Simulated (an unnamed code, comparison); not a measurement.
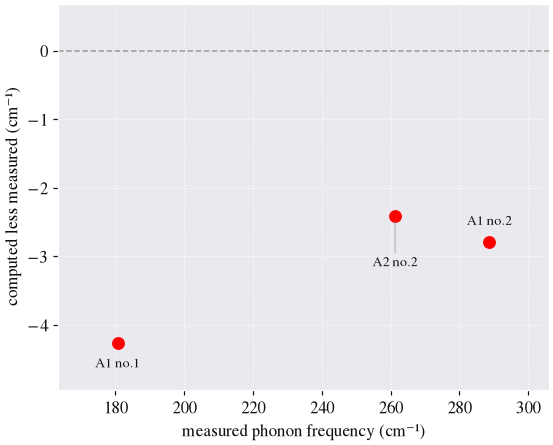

Figure. Comparison of calculated and measured values of the phonon frequency for WP₂ (beta-WP2, orthorhombic), space group Cmc2_1 (No. 36). The deviations are plotted against the measured values.

The measurement: Raman spectroscopy, 532 nm backscattering; bulk crystal.

Where a cell is printed it is the start; the values come from the cell relaxed at the level named.

The mean deviation, computed less measured, is −3.2 cm⁻¹ and the mean absolute deviation 3.2 cm⁻¹; every computed value is too low. The largest miss is that of A1 no.1: 176.4 computed against 180.7 cm⁻¹ measured. The values, computed (measured): A1 no.1 176.4 (180.7); A1 no.2 286.0 (288.7); A2 no.2 258.9 (261.3).

Method: density functional and related methods for the ideal system with static nuclei, beside a published experiment (unnamed code).

- method: LDA
- wave cutoff: 420 eV
- k mesh: 12x12x8

Cell as given: a = 5.800 Å, b = 5.800 Å, c = 4.973 Å, α = 90.00°, β = 90.00°, γ = 148.33°; 6 atoms.

Note: about the measurement of A1 no.1: temperature of the quoted energy not stated; spectra span 10-300 K, and this mode shifts most with temperature; same zone-centre mode, lowest of A1 symmetry; 22.4 meV is about 181 cm⁻¹, measured at finite temperature against harmonic; about the measurement of A1 no.2: temperature of the quoted energy not stated; spectra span 10-300 K; same zone-centre mode, second of A1 symmetry; 35.8 meV is about 289 cm⁻¹, measured at finite temperature against harmonic; about the measurement of A2 no.2: temperature of the quoted energy not stated; spectra span 10-300 K; same zone-centre mode, second of A2 symmetry; 32.4 meV is about 261 cm⁻¹, measured at finite temperature against harmonic.

Notes kept with the whole set of runs made for this paper; some concern runs or levels that aren't shown here:
- Cells, moduli and phonons were computed without spin-orbit coupling.
- The crystal is metallic or has a gap under 0.25 eV in these runs, so it is treated with smearing and without the long-range dipole term; phonons and elastic constants depend on mesh and smearing, which were not converged separately.
- No plain PBE (with or without D3, U or spin-orbit coupling) level is shown for this crystal: those runs are withheld from this collection, and values built on them are left out with them.

Run times: 4 of the runs behind this (unnamed code) took 51 s to 5 min of wall time each, on 4 threads of Intel Xeon Platinum 8488C (Sapphire Rapids) or Intel Xeon at 2.5 GHz (Skylake/Cascade Lake), where recorded. For example: LDA cell relaxation (6 atoms), 51 s; LDA phonon run, 3.5 min. Launch command: `dft run input.yaml --threads 4 --pin off --max-ram 10240MiB --backend cpu --events-out ev --progress --plain --runs-dir out`. The times give a sense of scale, and aren't a controlled comparison. Some hosts were shared, and the unnamed code was a development build.
